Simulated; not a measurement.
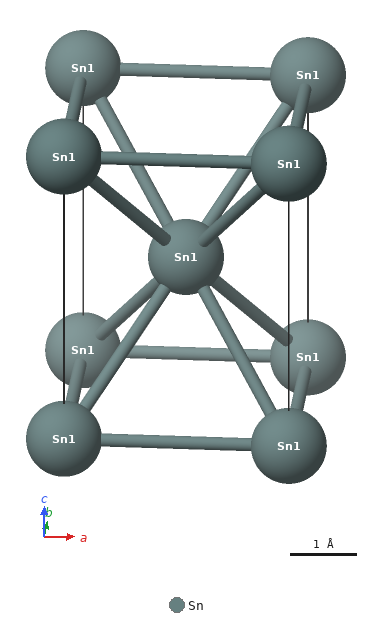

The structure of run A (ball-and-stick view of the cell 2 times as large as that of the calculation, set on its symmetry axes, seen at an oblique angle; atoms are numbered from 1 in the order of the input). An atom can appear more than once, as a periodic image. Near neighbours in the periodic cell (some may lie outside the picture): Sn has 12 Sn at 3.41 to 3.55 Å.

# Sn: one change and its effect

System: Sn (Immm, 1 atom in the cell).
Method of run A: Kohn-Sham DFT of a periodic cell, revPBE with D4, built-in PAW, no spin polarisation.

The structure derives from a Materials Project entry. Text and figures count atoms from 1; the logs count them from 0 in places.

### Input file, run A
```yaml
crystal:
  lattice:
    - [-1.726539, 1.775547, 2.338342]
    - [1.726539, -1.775547, 2.338342]
    - [1.726539, 1.775547, -2.338342]
  atoms:
    - { symbol: Sn, position: [0.0, 0.0, 0.0] }
hamiltonian:
  xc: revpbe
  pseudopotentials: { kind: paw }
  dispersion: d4
kpoints:
  mp_grid: { grid: [11, 11, 11] }
scf:
  occupations: { method: fermi_dirac, width: 0.05 }
output:
  forces: true
  stress: true
  eigenvalues: true
relax:
  f_tol: 0.01
  max_steps: 40
  cell: { stress_tol: 0.05 }
```

Command:
```bash
dft run input.yaml --threads 2 --pin off --max-ram 5632MiB --backend cpu --events-out ev --progress --plain --runs-dir out
```

Hardware: 2 threads of Arm Neoverse V1, 24 GiB of memory available, shared host.

### Output, shortened to warnings, some set-up lines, iterations and results (run A)
```
Basis set: ecut = 420 eV, 547 PW (Γ), exchange–correlation on 48×48×48 points (8 copies of the dense FFT grid, shifted against one another)
Symmetry: 8 space group operations
k-points: 216 of 1331
Initial density: superposition of atomic densities (neutral atoms: chi_scale 0, normalization atom), corrected by the library's trained network
[...]
SCF iter   1: F=—  HF=-6030.846644 eV  |F-HF|=—  |Δ(HF+E_count)|=         —  Δρ=1.67e-3  dr2=5.08e-4  ethr=1.77e-3  ⟨swp⟩=5.8  Hψ=14422  notcnv=0
SCF iter   2: F=—  HF=-6030.845894 eV  |F-HF|=—  |Δ(HF+E_count)|=   7.51e-4  Δρ=7.28e-4  dr2=1.06e-4  ethr=3.63e-6  ⟨swp⟩=2.0  Hψ=5459  notcnv=0
SCF iter   3: F=—  HF=-6030.845917 eV  |F-HF|=—  |Δ(HF+E_count)|=   2.33e-5  Δρ=2.36e-4  dr2=1.23e-5  ethr=7.60e-7  ⟨swp⟩=1.0  Hψ=2342  notcnv=0
SCF iter   4: F=—  HF=-6030.845921 eV  |F-HF|=—  |Δ(HF+E_count)|=   4.51e-6  Δρ=1.73e-5  dr2=5.47e-8  ethr=8.80e-8  ⟨swp⟩=2.6  Hψ=3664  notcnv=0
SCF iter   5: F=-6030.845921 eV  HF=-6030.845921 eV  |F-HF|=2.96e-10  |Δ(HF+E_count)|=   1.75e-8  Δρ=1.48e-6  dr2=7.07e-10  ethr=3.91e-10  ⟨swp⟩=2.0  Hψ=3849  notcnv=0
[... 26 lines ...]
SCF iter   3: F=—  HF=-6030.870100 eV  |F-HF|=—  |Δ(HF+E_count)|=   1.97e-7  Δρ=7.83e-6  dr2=2.41e-9  ethr=4.03e-10  ⟨swp⟩=3.0  Hψ=3932  notcnv=0
SCF iter   4: F=—  HF=-6030.870100 eV  |F-HF|=—  |Δ(HF+E_count)|=   1.24e-8  Δρ=1.19e-6  dr2=1.49e-10  ethr=1.72e-11  ⟨swp⟩=2.0  Hψ=3884  notcnv=0
SCF iter   5: F=-6030.870100 eV  HF=-6030.870100 eV  |F-HF|=1.82e-12  |Δ(HF+E_count)|=  1.11e-10  Δρ=3.14e-8  dr2=1.89e-13  ethr=1.00e-12  ⟨swp⟩=3.9  Hψ=10346  notcnv=0
SCF 6 converged in 5 iterations: F = -6030.870100 eV  dr2 = 1.89e-13
relax step   6: F+E_penalty+E_count = -6030.87009962 eV  Δ(F+E_penalty+E_count) = +4.152e-4 eV  max|allowed force component| = 0.000e0 eV/Å  Δτ_max = 0.0000 Å  P = -0.004 GPa …
basis re-selected at this cell: Δ(F+E_penalty+E_count) = +4.152e-4 eV, ΔP = +0.000 GPa vs the last step (what re-selecting the basis moved, of the pressure what is left beyond the Pulay correction that the steps carried, after the strain that the cell walked since its last selection, with what the …
SCF converged after 5 iterations
Free energy (F): -6030.870100 eV
Harris-Foulkes:  -6030.870100 eV  (|F-HF|=1.82e-12)
Internal energy: -6030.865717 eV  (E = F + TS)
E sigma→0 (E₀):  -6030.867908 eV
Entropy (-TS):   -0.004383 eV (-4.383 meV/atom)
Fermi energy:    11.246854 eV
--- Per-component energies (eV) ---
  E_band       = -76.341910
  E_kinetic    = 186.000280
  E_local      = -810.634220  (includes V_loc(G=0)·N_el)
  E_nonlocal   = -33.187647
  E_hartree    = 515.063685
  E_xc         = -383.509662
  E_vxc        = -96.047839  (∫ρ·V_xc dr)
  E_paw        = -4140.436047  (= ΣΔE_a)
  E_vpaw       = -352.599844  (= ΣTr[D̂ρ^β])
  E_aug_tail   = -0.000000  (compensation charges beyond the density's cutoff)
  E_ewald      = -1363.537487
  E_disp       = -0.643637  (pairwise vdW)
  E_core_change = 0.019018  (= ΣΔE_core)
  E_smearing   = -0.004383  (= −TS)
  E_closure    = 0.000000  (closes the sum)
  Σ components = -6030.870100   (vs F -6030.870100, Δ=0.00e0)
--- Forces (eV/Å), atoms counted from 1 ---
  atom   1  Sn     0.00000000     0.00000000     0.00000000
  max |Σ_I F_I| component: 1.23e-32 eV/Å
--- Stress (GPa, compression-positive) ---
       -0.013814       0.000000       0.000000
        0.000000      -0.012678       0.000000
        0.000000       0.000000       0.013220
  P = ⅓ Tr σ = -0.0044 GPa (-0.044 kbar)
--- Relaxed structure (5 steps of the walk, 5 accepted, 1 SCFs on fresh bases) ---
  F+E_penalty+E_count = -6030.87009962 eV   max|allowed force component| = 0.000e0 eV/Å   (the final SCF, on the basis selected at the relaxed cell)
  cell:  # Å, volume = 26.7071 Å³
    - [-1.7001576998409353, 1.7001316178675643, 2.309907939902133]
    - [1.7001576998409353, -1.7001316178675643, 2.309907939902133]
    - [1.7001576998409353, 1.7001316178675643, -2.309907939902133]
  atoms:
    - { symbol: Sn, position: [0.0, 0.0, 0.0] }
```

For run B the input was changed thus:
```diff
-  dispersion: d4
+  dispersion: d3bj
```

Predict how the results change.

The total energies belong to different models, so their difference says nothing on which is more stable or more accurate. The volume per atom goes from 26.71 to 26.36 Å³. The number of SCF iterations is the same.

### Output, shortened to warnings, some set-up lines, iterations and results (run B)
```
Basis set: ecut = 420 eV, 547 PW (Γ), exchange–correlation on 48×48×48 points (8 copies of the dense FFT grid, shifted against one another)
Symmetry: 8 space group operations
k-points: 216 of 1331
Initial density: superposition of atomic densities (neutral atoms: chi_scale 0, normalization atom), corrected by the library's trained network
[...]
SCF iter   1: F=—  HF=-6030.917436 eV  |F-HF|=—  |Δ(HF+E_count)|=         —  Δρ=1.67e-3  dr2=5.08e-4  ethr=1.77e-3  ⟨swp⟩=5.8  Hψ=14422  notcnv=0
SCF iter   2: F=—  HF=-6030.916685 eV  |F-HF|=—  |Δ(HF+E_count)|=   7.51e-4  Δρ=7.28e-4  dr2=1.06e-4  ethr=3.63e-6  ⟨swp⟩=2.0  Hψ=5459  notcnv=0
SCF iter   3: F=—  HF=-6030.916708 eV  |F-HF|=—  |Δ(HF+E_count)|=   2.33e-5  Δρ=2.36e-4  dr2=1.23e-5  ethr=7.60e-7  ⟨swp⟩=1.0  Hψ=2342  notcnv=0
SCF iter   4: F=—  HF=-6030.916713 eV  |F-HF|=—  |Δ(HF+E_count)|=   4.51e-6  Δρ=1.73e-5  dr2=5.47e-8  ethr=8.80e-8  ⟨swp⟩=2.6  Hψ=3664  notcnv=0
SCF iter   5: F=-6030.916713 eV  HF=-6030.916713 eV  |F-HF|=2.97e-10  |Δ(HF+E_count)|=   1.75e-8  Δρ=1.48e-6  dr2=7.07e-10  ethr=3.91e-10  ⟨swp⟩=2.0  Hψ=3849  notcnv=0
[... 26 lines ...]
SCF iter   3: F=—  HF=-6030.949425 eV  |F-HF|=—  |Δ(HF+E_count)|=   2.74e-7  Δρ=9.55e-6  dr2=3.52e-9  ethr=5.63e-10  ⟨swp⟩=3.0  Hψ=3940  notcnv=0
SCF iter   4: F=—  HF=-6030.949425 eV  |F-HF|=—  |Δ(HF+E_count)|=   1.82e-8  Δρ=1.45e-6  dr2=2.22e-10  ethr=2.52e-11  ⟨swp⟩=2.0  Hψ=3884  notcnv=0
SCF iter   5: F=-6030.949425 eV  HF=-6030.949425 eV  |F-HF|=1.82e-12  |Δ(HF+E_count)|=  1.64e-10  Δρ=3.63e-8  dr2=2.14e-13  ethr=1.00e-12  ⟨swp⟩=4.0  Hψ=9784  notcnv=0
SCF 6 converged in 5 iterations: F = -6030.949425 eV  dr2 = 2.14e-13
relax step   6: F+E_penalty+E_count = -6030.94942506 eV  Δ(F+E_penalty+E_count) = +4.983e-4 eV  max|allowed force component| = 0.000e0 eV/Å  Δτ_max = 0.0000 Å  P = -0.006 GPa …
basis re-selected at this cell: Δ(F+E_penalty+E_count) = +4.983e-4 eV, ΔP = -0.001 GPa vs the last step (what re-selecting the basis moved, of the pressure what is left beyond the Pulay correction that the steps carried, after the strain that the cell walked since its last selection, with what the …
SCF converged after 5 iterations
Free energy (F): -6030.949425 eV
Harris-Foulkes:  -6030.949425 eV  (|F-HF|=1.82e-12)
Internal energy: -6030.944776 eV  (E = F + TS)
E sigma→0 (E₀):  -6030.947100 eV
Entropy (-TS):   -0.004649 eV (-4.649 meV/atom)
Fermi energy:    11.446319 eV
--- Per-component energies (eV) ---
  E_band       = -73.694302
  E_kinetic    = 186.193328
  E_local      = -801.336903  (includes V_loc(G=0)·N_el)
  E_nonlocal   = -33.166585
  E_hartree    = 511.722181
  E_xc         = -383.593499
  E_vxc        = -96.169021  (∫ρ·V_xc dr)
  E_paw        = -4140.476904  (= ΣΔE_a)
  E_vpaw       = -352.659473  (= ΣTr[D̂ρ^β])
  E_aug_tail   = -0.000000  (compensation charges beyond the density's cutoff)
  E_ewald      = -1369.573448
  E_disp       = -0.731962  (pairwise vdW)
  E_core_change = 0.019018  (= ΣΔE_core)
  E_smearing   = -0.004649  (= −TS)
  E_closure    = -0.000000  (closes the sum)
  Σ components = -6030.949425   (vs F -6030.949425, Δ=0.00e0)
--- Forces (eV/Å), atoms counted from 1 ---
  atom   1  Sn     0.00000000     0.00000000     0.00000000
  max |Σ_I F_I| component: 0.00e0 eV/Å
--- Stress (GPa, compression-positive) ---
       -0.017696       0.000000       0.000000
        0.000000      -0.016443       0.000000
        0.000000       0.000000       0.017594
  P = ⅓ Tr σ = -0.0055 GPa (-0.055 kbar)
--- Relaxed structure (5 steps of the walk, 5 accepted, 1 SCFs on fresh bases) ---
  F+E_penalty+E_count = -6030.94942506 eV   max|allowed force component| = 0.000e0 eV/Å   (the final SCF, on the basis selected at the relaxed cell)
  cell:  # Å, volume = 26.3556 Å³
    - [-1.6923412349524205, 1.692313431515379, 2.300612945689382]
    - [1.6923412349524205, -1.692313431515379, 2.300612945689382]
    - [1.6923412349524205, 1.692313431515379, -2.300612945689382]
  atoms:
    - { symbol: Sn, position: [0.0, 0.0, 0.0] }
```

### The two runs side by side

```tsv
quantity	run A	run B
outcome	converged	converged
free energy per atom (eV)	−6030.8701	−6030.9494
energy per atom, smearing taken to zero (eV)	−6030.8679	−6030.9471
gap on the mesh (eV)	0.00	0.00
pressure (GPa)	0.00	−0.01
volume per atom (Å³)	26.71	26.36
largest force (eV/Å)	0.000	0.000
SCF iterations	24	24
irreducible k-points	216	216
wall time (shared host)	14 s	13 s
```

For both runs: Points of doubt noted for this run: forces on files of another functional.
